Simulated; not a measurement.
Here is a crystal structure:

```cif
data_structure
_symmetry_space_group_name_H-M 'P 1'
_symmetry_Int_Tables_number 1
_cell_length_a 4.4090
_cell_length_b 4.4090
_cell_length_c 3.1460
_cell_angle_alpha 90.000
_cell_angle_beta 90.000
_cell_angle_gamma 90.000
_cell_volume 61.16
loop_
_atom_site_label
_atom_site_type_symbol
_atom_site_fract_x
_atom_site_fract_y
_atom_site_fract_z
_atom_site_occupancy
Ir1 Ir 0.00000 0.00000 0.00000 1
Ir2 Ir 0.50000 0.50000 0.50000 1
O1 O 0.31100 0.31100 0.00000 1
O2 O 0.18900 0.81100 0.50000 1
O3 O 0.68900 0.68900 0.00000 1
O4 O 0.81100 0.18900 0.50000 1
```

Q: What crystal do these data define?

A: The material is IrO2. Space group P4_2/mnm (No. 136), lattice primitive tetragonal. Prototype: rutile. It has 6 atoms to the cell (2 Ir, 4 O). Ir is coordinated by six O in a distorted octahedral arrangement at 1.94 to 1.97 Å. Every O atom has three Ir at 1.94 to 1.97 Å as neighbours. The bonds build a three-dimensional framework.

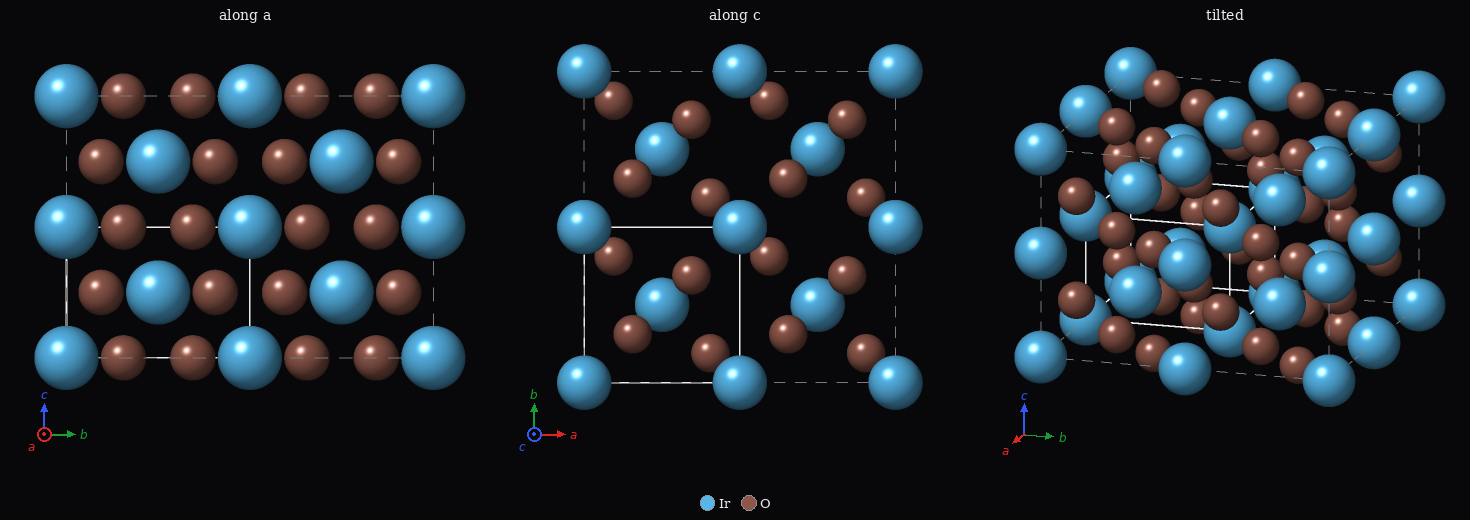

We look at a spheres-only model of the crystal along the a axis, along the c axis and slightly off an axis. The picture spans 2×2×2 cells, one conventional unit cell being drawn with solid lines. Colours: iridium blue, oxygen brown.

Provenance: a structure as deposited in the Crystallography Open Database. The cell was then strained or its atoms displaced on purpose. A calculation with the program used it as input.

At this level of theory the cell isn't at rest (compressed, at 20 GPa), so its distances can differ from those at equilibrium, the more so the softer the solid.

Cost: the run behind this (6 atoms in its input) took 3.6 min on 2 threads of Intel Xeon Platinum 8259CL (Skylake/Cascade Lake), with a peak memory of 1.8 GiB. Command: `dft run input.yaml --threads 2 --pin off --max-ram 6144MiB --backend cpu --events-out ev --progress --plain --runs-dir out`. The host was shared, and the program was a development build.
